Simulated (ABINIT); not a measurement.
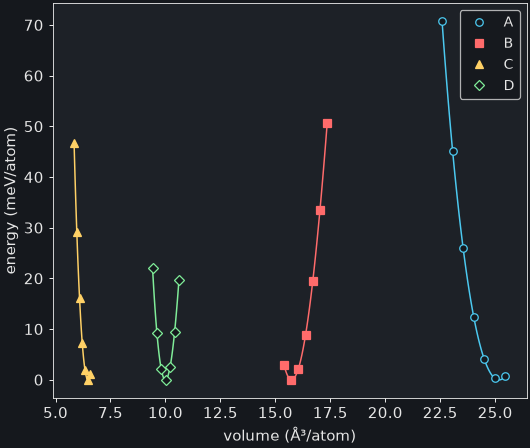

The picture above shows the energy against volume, with one curve for each compound, for FeO, GdSe, NiH and PrO (all in space group Fm-3m (No. 225)). The labels are replaced by letters.

Computed with ABINIT 10.8.3: plane-wave DFT, collinear spins; energies at scaled volumes of the given cell, shape and fractions fixed, counted from the fit's minimum, third-order Birch-Murnaghan fit. Level: PBE, collinear spin.

occupations Fermi–Dirac; smearing width 0.05 eV; potentials JTH PAW PBE v2.0.

### Which letter stands for which compound?

A: GdSe; B: PrO; C: NiH; D: FeO.

Caveats: may lie on a higher state (PrO); pressures at fixed basis lie under the slope of the energies; the cutoff is too low for a sound stress, which is left out (FeO).

Timing: 4 timed runs behind this (PBE equation of state; inputs of 2 atoms) took 4.8 to 15 min of wall time each, on one thread of various Arm Neoverse and Intel Xeon processors. Launch command: `abinit run.abi > log 2>&1`. The hosts were shared, so the times are rough.
